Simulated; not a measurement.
Consider LiAl₁₆Ru₁₆ (slab).

Input file:

```
crystal:
  lattice:
    - [5.9471749282, 0.0, 0.0]
    - [0.0, 8.4105754413, 0.0]
    - [0.0, 0.0, 25.3079315809]
  atoms:
    - { symbol: Al, position: [0.0, 0.25, 0.335863086] }
    - { symbol: Al, position: [0.0, 0.75, 0.335863086] }
    - { symbol: Al, position: [0.5, 0.25, 0.335863086] }
    - { symbol: Al, position: [0.5, 0.75, 0.335863086] }
    - { symbol: Ru, position: [0.25, 0.5, 0.335863086] }
    - { symbol: Ru, position: [0.25, 0.0, 0.335863086] }
    - { symbol: Ru, position: [0.75, 0.5, 0.335863086] }
    - { symbol: Ru, position: [0.75, 0.0, 0.335863086] }
    - { symbol: Al, position: [0.0, 0.5, 0.4189454925] }
    - { symbol: Al, position: [0.0, 0.0, 0.4189454925] }
    - { symbol: Al, position: [0.5, 0.5, 0.4189454925] }
    - { symbol: Al, position: [0.5, 0.0, 0.4189454925] }
    - { symbol: Ru, position: [0.25, 0.75, 0.4189454925] }
    - { symbol: Ru, position: [0.25, 0.25, 0.4189454925] }
    - { symbol: Ru, position: [0.75, 0.75, 0.4189454925] }
    - { symbol: Ru, position: [0.75, 0.25, 0.4189454925] }
    - { symbol: Al, position: [0.0, 0.75, 0.5016531364] }
    - { symbol: Al, position: [0.0, 0.25, 0.5016531364] }
    - { symbol: Al, position: [0.5, 0.75, 0.5016531364] }
    - { symbol: Al, position: [0.5, 0.25, 0.5016531364] }
    - { symbol: Ru, position: [0.25, 0.0, 0.501261817] }
    - { symbol: Ru, position: [0.25, 0.5, 0.501261817] }
    - { symbol: Ru, position: [0.75, 0.0, 0.501261817] }
    - { symbol: Ru, position: [0.75, 0.5, 0.501261817] }
    - { symbol: Al, position: [0.0, 0.0, 0.5847842453] }
    - { symbol: Al, position: [0.0, 0.5, 0.5847842453] }
    - { symbol: Al, position: [0.5, 0.0, 0.5847842453] }
    - { symbol: Al, position: [0.5, 0.5, 0.5847842453] }
    - { symbol: Ru, position: [0.25, 0.25, 0.5848227245] }
    - { symbol: Ru, position: [0.25, 0.75, 0.5848227245] }
    - { symbol: Ru, position: [0.75, 0.25, 0.5848227245] }
    - { symbol: Ru, position: [0.75, 0.75, 0.5848227245] }
    - { symbol: Li, position: [0.75, 0.75, 0.6930891781] }
basis:
  ecutwfc: 420
kpoints:
  mp_grid: { grid: [5, 4, 1] }
hamiltonian:
  xc: pbe
  dispersion: d3bj
scf:
  occupations: { method: gaussian, width: 0.1 }
output:
  forces: true
  eigenvalues: true
  write_density: true
  write_potential: true
  elf: true
  volumetric_format: npy
relax:
  adjacent_minimum: "off"
  f_tol: 0.03
  max_steps: 70
  constraints: [{ sites: [0, 1, 2, 3, 4, 5, 6, 7, 8, 9, 10, 11, 12, 13, 14, 15] }]
efield:
  axis: 3
  dipole_correction: true
  ramp_width: 0.04
```

Launched as:

```sh
dft run input.yaml --threads 4 --pin off --max-ram 10240MiB --backend cpu --events-out ev --progress --plain --runs-dir out
```

The fields are those of the run's last geometry, not of the input's.

Computed without spin polarisation.

Computed with DFT PBE+D3(BJ), scalar-relativistic, plane waves, PAW.

Question: Predict the valence pseudo-density and electron localisation function between the atoms.

Answer: Li–Ru (2.35 Å): ρ at the midpoint is about 0.39 e/Å³; the ELF is about 0.35 at the midpoint.
Al–Ru (2.58 Å): the density is about 0.36 e/Å³ at the midpoint; the ELF is about 0.35 at the midpoint.

Question: Does the calculation make it a metal, or give it a gap?

Answer: It has no gap at the Fermi level at this level of theory.

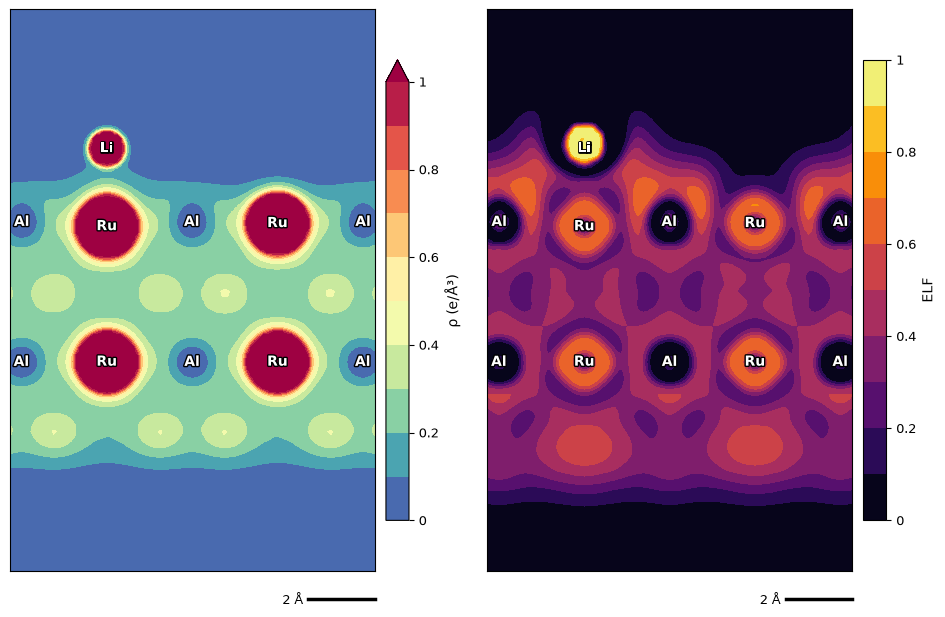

Computed valence pseudo-density and electron localisation function on the (110) plane of the calculation cell, a cut from vacuum to vacuum, in this order. 

Time and hardware: the PBE+D3(BJ) relaxation behind this (33 atoms in its input) needed 14 min on 4 threads of Intel Xeon at 2.5 GHz (Skylake/Cascade Lake), with a peak memory of 4.8 GiB. The host was shared, and the program was a development build.
